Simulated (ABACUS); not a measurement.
# Electronic-structure run of MoSe2 (part 2 of 3)

Continued. System: MoSe2 (P6₃/mmc, 6 atoms in the cell). Method: Kohn-Sham DFT of a periodic cell, LDA, PseudoDojo NC SR 0.4.1 LDA stringent, no spin polarisation (ABACUS 3.10.1); cutoff 1428.6 eV, 7×7×2 k-mesh, fermi-dirac of 0.05 eV. The structure derives from an entry of the Crystallography Open Database.

Geometry of the input (Å; fractional positions):
```
3.2880  0.0000  0.0000
-1.6440  2.8475  0.0000
0.0000  0.0000  12.9000
Mo 0.6667  0.3333  0.7500
Mo 0.3333  0.6667  0.2500
Se 0.6667  0.3333  0.3750
Se 0.3333  0.6667  0.8750
Se 0.6667  0.3333  0.1250
Se 0.3333  0.6667  0.6250
```

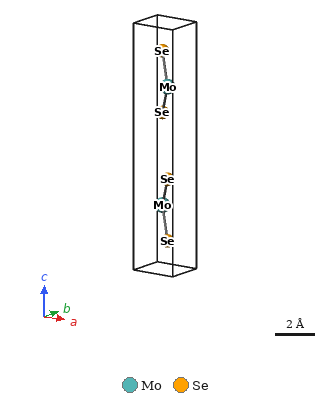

**Figure 1.** The input geometry (ball-and-stick view of the cell of the calculation, seen slightly off an axis). An atom can appear more than once, as a periodic image.

Log, continued:
```
----------------------------------------------------------

 PW ALGORITHM --------------- ION=   1  ELEC=   2--------------------------------

 Density error is 3.42203180781
                          Error Threshold = 0.000562409719012
----------------------------------------------------------
     Energy           Rydberg                 eV
----------------------------------------------------------
 E_KohnSham     -3013.0157504693     -40994.1823701282
 E_Harris       -3015.4079483253     -41026.7298917141
 E_Fermi        0.9293041474         12.6438315801
----------------------------------------------------------

 PW ALGORITHM --------------- ION=   1  ELEC=   3--------------------------------

 Density error is 0.125945990121
                          Error Threshold = 0.000562409719012
----------------------------------------------------------
     Energy           Rydberg                 eV
----------------------------------------------------------
 E_KohnSham     -3013.5420225438     -41001.3426690395
 E_Harris       -3013.6608684841     -41002.9596510129
 E_Fermi        1.0310375121         14.0279850161
----------------------------------------------------------

 PW ALGORITHM --------------- ION=   1  ELEC=   4--------------------------------

 Density error is 0.00137146500747
                          Error Threshold = 0.000101569346872
----------------------------------------------------------
     Energy           Rydberg                 eV
----------------------------------------------------------
 E_KohnSham     -3013.5540821731     -41001.5067487147
 E_Harris       -3013.4081619314     -40999.5214019738
 E_Fermi        1.0171092015         13.8384806289
----------------------------------------------------------

 PW ALGORITHM --------------- ION=   1  ELEC=   5--------------------------------

 Density error is 0.000171491387495
                          Error Threshold = 1.10602016731e-06
----------------------------------------------------------
     Energy           Rydberg                 eV
----------------------------------------------------------
 E_KohnSham     -3013.5543980640     -41001.5110466302
 E_Harris       -3013.4847691453     -41000.5636965901
 E_Fermi        1.0149581544         13.8092141320
----------------------------------------------------------

 PW ALGORITHM --------------- ION=   1  ELEC=   6--------------------------------

 Density error is 9.45953347051e-07
                          Error Threshold = 1.38299506044e-07
----------------------------------------------------------
     Energy           Rydberg                 eV
----------------------------------------------------------
 E_KohnSham     -3013.5544231175     -41001.5113875005
 E_Harris       -3013.5620306126     -41001.6148927814
 E_Fermi        1.0156870712         13.8191315530
----------------------------------------------------------

 PW ALGORITHM --------------- ION=   1  ELEC=   7--------------------------------

 Density error is 7.74480474738e-08
                          Error Threshold = 7.62865602461e-10
----------------------------------------------------------
     Energy           Rydberg                 eV
----------------------------------------------------------
 E_KohnSham     -3013.5544237427     -41001.5113960069
 E_Harris       -3013.5518513123     -41001.4763962959
 E_Fermi        1.0156565935         13.8187168827
----------------------------------------------------------

 PW ALGORITHM --------------- ION=   1  ELEC=   8--------------------------------

 Density error is 4.86466190272e-08
                          Error Threshold = 6.24581028014e-11
----------------------------------------------------------
     Energy           Rydberg                 eV
----------------------------------------------------------
 E_KohnSham     -3013.5544237326     -41001.5113958701
 E_Harris       -3013.5551336504     -41001.5210547969
 E_Fermi        1.0156663576         13.8188497302
----------------------------------------------------------

 PW ALGORITHM --------------- ION=   1  ELEC=   9--------------------------------

 Density error is 1.06130950477e-09
                          Error Threshold = 3.92311443768e-11
----------------------------------------------------------
     Energy           Rydberg                 eV
----------------------------------------------------------
 E_KohnSham     -3013.5544237396     -41001.5113959648
 E_KS(sigma->0) -3013.5544235317     -41001.5113931364
 E_Harris       -3013.5541670081     -41001.5079029532
 E_band         -464.6293236403      -6321.6062593948
 E_one_elec     -2476.6714464583     -33696.8437457341
 E_Hartree      1163.5651418943      15831.1159239409
 E_xc           -299.9818352244      -4081.4622555489
 E_Ewald        -1400.4662835355     -19054.3213129659
 E_entropy(-TS) -0.0000004158        -0.0000056567
 E_descf        0.0000000000         0.0000000000
 E_exx          0.0000000000         0.0000000000
 E_Fermi        1.0156557335         13.8187051821
----------------------------------------------------------

 charge density convergence is achieved
 final etot is -41001.511396 eV
 EFERMI = 13.818705182 eV
The vacuum level is 17.743627837 eV

 STATE ENERGY(eV) AND OCCUPATIONS    NSPIN == 1
 1/16 kpoint (Cartesian) = 0.0000 0.0000 0.0000 (3695 pws)
       1       -193.828      0.0204082
       2       -193.828      0.0204082
       3       -193.828      0.0204082
       4       -193.828      0.0204082
       5       -133.898      0.0204082
       6       -133.898      0.0204082
       7       -133.898      0.0204082
       8       -133.898      0.0204082
       9       -133.898      0.0204082
      10       -133.898      0.0204082
      11       -133.898      0.0204082
      12       -133.898      0.0204082
      13       -133.845      0.0204082
      14       -133.845      0.0204082
      15       -133.845      0.0204082
      16       -133.845      0.0204082
      17       -47.7580      0.0204082
      18       -47.7580      0.0204082
      19       -34.6364      0.0204082
      20       -34.6364      0.0204082
      21       -34.6363      0.0204082
      22       -34.6363      0.0204082
      23       -34.6358      0.0204082
      24       -34.6358      0.0204082
      25       -34.6358      0.0204082
      26       -34.6358      0.0204082
      27       -34.5924      0.0204082
      28       -34.5924      0.0204082
      29       -34.5922      0.0204082
      30       -34.5922      0.0204082
      31       -34.5910      0.0204082
      32       -34.5910      0.0204082
      33       -34.5908      0.0204082
      34       -34.5908      0.0204082
      35       -34.5750      0.0204082
      36       -34.5748      0.0204082
      37       -34.5718      0.0204082
      38       -34.5715      0.0204082
      39       -21.9941      0.0204082
      40       -21.9941      0.0204082
      41       -21.8058      0.0204082
      42       -21.8058      0.0204082
      43       -21.8058      0.0204082
      44       -21.8058      0.0204082
      45       -1.71807      0.0204082
      46       -1.48351      0.0204082
      47      -0.612025      0.0204082
      48      -0.237857      0.0204082
      49        6.71659      0.0204082
      50        7.75225      0.0204082
      51        10.0417      0.0204082
      52        10.4582      0.0204082
      53        10.4582      0.0204082
      54        10.4708      0.0204082
      55        10.4708      0.0204082
      56        11.5279      0.0204082
      57        11.5279      0.0204082
      58        11.5669      0.0204082
      59        11.5669      0.0204082
      60        12.2913      0.0204082
      61        12.5372      0.0204082
      62        13.4020      0.0204033
      63        15.7989    1.28723e-19
      64        15.7989    1.28723e-19
      65        15.8494    4.69312e-20
      66        15.8494    4.69312e-20
      67        16.0815    4.52168e-22
      68        16.0815    4.52168e-22
      69        16.2573    1.34417e-23
      70        16.2573    1.34417e-23
      71        18.4365    1.58619e-42
      72        18.8925    1.73623e-46
      73        21.1912    1.87473e-66
      74        21.3848    3.90345e-68
      75        21.5803    7.83102e-70
      76        23.0798    7.38996e-83
      77        23.6078    1.91802e-87
      78        23.6078    1.91802e-87
      79        24.0756        0.00000
      80        24.0756        0.00000
      81        24.8714        0.00000

 2/16 kpoint (Cartesian) = -0.14286 0.082479 0.0000 (3689 pws)
       1       -193.828       0.122449
       2       -193.828       0.122449
       3       -193.828       0.122449
       4       -193.828       0.122449
       5       -133.898       0.122449
       6       -133.898       0.122449
       7       -133.898       0.122449
       8       -133.898       0.122449
       9       -133.898       0.122449
      10       -133.898       0.122449
      11       -133.898       0.122449
      12       -133.898       0.122449
      13       -133.845       0.122449
      14       -133.845       0.122449
      15       -133.845       0.122449
      16       -133.845       0.122449
      17       -47.7533       0.122449
      18       -47.7533       0.122449
      19       -34.6361       0.122449
      20       -34.6361       0.122449
      21       -34.6359       0.122449
      22       -34.6359       0.122449
      23       -34.6355       0.122449
      24       -34.6355       0.122449
      25       -34.6350       0.122449
      26       -34.6350       0.122449
      27       -34.5925       0.122449
      28       -34.5924       0.122449
      29       -34.5923       0.122449
      30       -34.5922       0.122449
      31       -34.5915       0.122449
      32       -34.5913       0.122449
      33       -34.5911       0.122449
      34       -34.5909       0.122449
      35       -34.5746       0.122449
      36       -34.5744       0.122449
      37       -34.5713       0.122449
      38       -34.5711       0.122449
      39       -21.9819       0.122449
      40       -21.9819       0.122449
      41       -21.8599       0.122449
      42       -21.8599       0.122449
      43       -21.8179       0.122449
      44       -21.8179       0.122449
      45       -1.43484       0.122449
      46       -1.20594       0.122449
      47      -0.458324       0.122449
      48      -0.113470       0.122449
      49        7.04594       0.122449
      50        8.06664       0.122449
      51        9.61919       0.122449
      52        9.80061       0.122449
      53        9.84581       0.122449
      54        10.6352       0.122449
      55        10.7374       0.122449
      56        10.7651       0.122449
      57        11.1008       0.122449
      58        11.1526       0.122449
      59        11.6274       0.122449
      60        12.2956       0.122449
      61        12.6664       0.122449
      62        12.8863       0.122449
      63        15.1589    2.80273e-13
      64        15.2799    2.49021e-14
      65        15.5252    1.84341e-16
      66        15.6373    1.95697e-17
      67        15.6466    1.62581e-17
      68        15.8724    1.77740e-19
      69        16.1643    5.17627e-22
      70        16.3119    2.70790e-23
      71        19.7180    7.03803e-53
      72        20.1534    1.16234e-56
      73        21.6315    1.68766e-69
      74        22.3008    2.58964e-75
      75        22.6601    1.96178e-78
      76        22.8954    1.77214e-80
      77        23.0037    2.03377e-81
      78        23.1989    4.10020e-83
      79        23.8162    1.78318e-88
      80        24.4601        0.00000
      81        24.4881        0.00000

 3/16 kpoint (Cartesian) = -0.28571 0.16496 0.0000 (3709 pws)
       1       -193.828       0.122449
       2       -193.828       0.122449
       3       -193.828       0.122449
       4       -193.828       0.122449
       5       -133.898       0.122449
       6       -133.898       0.122449
       7       -133.898       0.122449
       8       -133.898       0.122449
       9       -133.898       0.122449
      10       -133.898       0.122449
      11       -133.898       0.122449
      12       -133.898       0.122449
      13       -133.845       0.122449
      14       -133.845       0.122449
      15       -133.845       0.122449
      16       -133.845       0.122449
      17       -47.7429       0.122449
      18       -47.7429       0.122449
      19       -34.6362       0.122449
      20       -34.6362       0.122449
      21       -34.6356       0.122449
      22       -34.6356       0.122449
      23       -34.6335       0.122449
      24       -34.6335       0.122449
      25       -34.6331       0.122449
      26       -34.6331       0.122449
      27       -34.5929       0.122449
      28       -34.5926       0.122449
      29       -34.5925       0.122449
      30       -34.5924       0.122449
      31       -34.5923       0.122449
      32       -34.5922       0.122449
      33       -34.5913       0.122449
      34       -34.5910       0.122449
      35       -34.5737       0.122449
      36       -34.5736       0.122449
      37       -34.5703       0.122449
      38       -34.5702       0.122449
      39       -21.9799       0.122449
      40       -21.9799       0.122449
      41       -21.9544       0.122449
      42       -21.9544       0.122449
      43       -21.8451       0.122449
      44       -21.8451       0.122449
      45      -0.705875       0.122449
      46      -0.506455       0.122449
      47     -0.0640242       0.122449
      48       0.194005       0.122449
      49        7.57053       0.122449
      50        8.16890       0.122449
      51        8.72931       0.122449
      52        8.77803       0.122449
      53        9.19083       0.122449
      54        9.25908       0.122449
      55        10.3713       0.122449
      56        10.4399       0.122449
      57        11.1710       0.122449
      58        11.4012       0.122449
      59        11.4820       0.122449
      60        11.8411       0.122449
      61        11.8680       0.122449
      62        12.0025       0.122449
      63        14.5394    6.73650e-08
      64        14.9967    7.18046e-12
      65        15.1978    1.28737e-13
      66        15.4008    2.21989e-15
      67        15.4351    1.11705e-15
      68        16.3583    1.07004e-23
```

Timing: the LDA band structure behind this (6 atoms in its input) took 3.2 min (wall time) on 4 MPI ranks of Intel Xeon Platinum 8259CL (Skylake/Cascade Lake). The command was `OMP_NUM_THREADS=1 mpirun -np 4 abacus > log`. The host was shared with other jobs.
